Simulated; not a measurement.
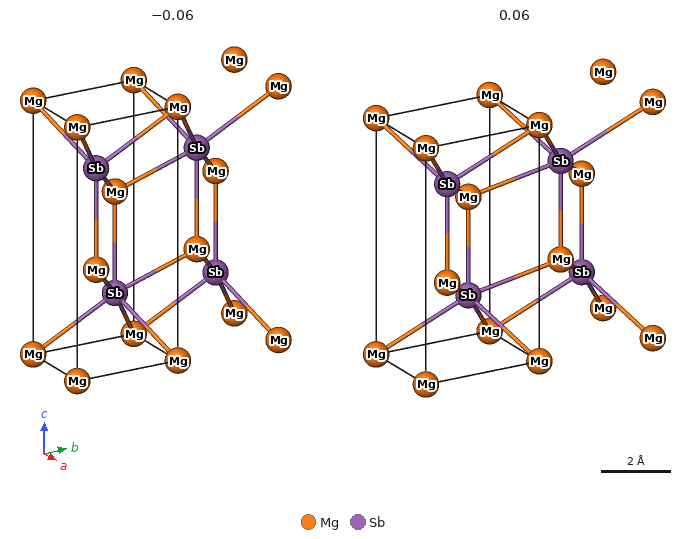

Solid Mg$_{3}$Sb$_{2}$ (set up in P-3m1), under biaxial strain in the a–b plane (c and atoms relaxed), with energies (extrapolated to zero smearing) counted from the relaxed crystal, which is the row at zero. The picture shows the first and the last member. A ball-and-stick model of the cell of the calculation, repeated 1 × 2 × 1 with one cell outlined, seen slightly off an axis.

Computed with an electronic-structure code: DFT PBE, scalar-relativistic, plane waves, PAW. Settings: plane-wave cutoff 420 eV; k-point mesh 12 × 12 × 6; occupations gaussian; smearing width 0.01 eV; no spin polarisation; force threshold 0.008 eV/Å.

| strain | energy (meV/atom) | a (Å) | c (Å) |
| --- | --- | --- | --- |
| −0.06 | 68.30 | 4.318 | 7.519 |
| −0.04 | ? | ? | ? |
| −0.02 | 7.04 | 4.502 | 7.353 |
| 0.0 | 0.00 | 4.594 | 7.274 |
| 0.02 | 5.89 | 4.686 | 7.193 |
| 0.04 | 22.34 | 4.778 | 7.102 |
| 0.06 | 47.70 | 4.869 | 7.001 |

### Estimate the missing row from the others, and compare with the calculation.

A parabola through three neighbouring rows (−0.06, −0.02, 0.0) gives, with Lagrange weights, (0.3333)(68.30) + (1.0000)(7.04) + (−0.3333)(0.00) = 29.80 meV/atom. The calculation gives 29.10 meV/atom (a = 4.410 Å, c = 7.434 Å). The estimate is 0.70 meV/atom too high. From the first member to the last: Mg–Sb 3.005 → 3.230 Å, Mg–Sb 2.749 → 2.953 Å, Mg–Sb 3.006 → 2.919 Å.

The whole series:

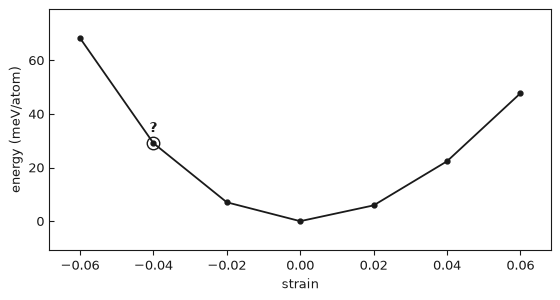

Whether another phase lies lower wasn't checked.

Wall-clock times with 5 atoms in the input, where recorded: PBE single point, 29 s on one thread of Arm Neoverse V1; PBE cell relaxation (6 runs), 60 to 77 s each on one thread of Intel Xeon Platinum 8488C (Sapphire Rapids). Launch command: `dft run input.yaml --threads 1 --pin off --max-ram 2560MiB --backend cpu --events-out ev --progress --plain --runs-dir out`. This isn't a like-for-like benchmark. The hosts were shared with other jobs. The program was a development build.
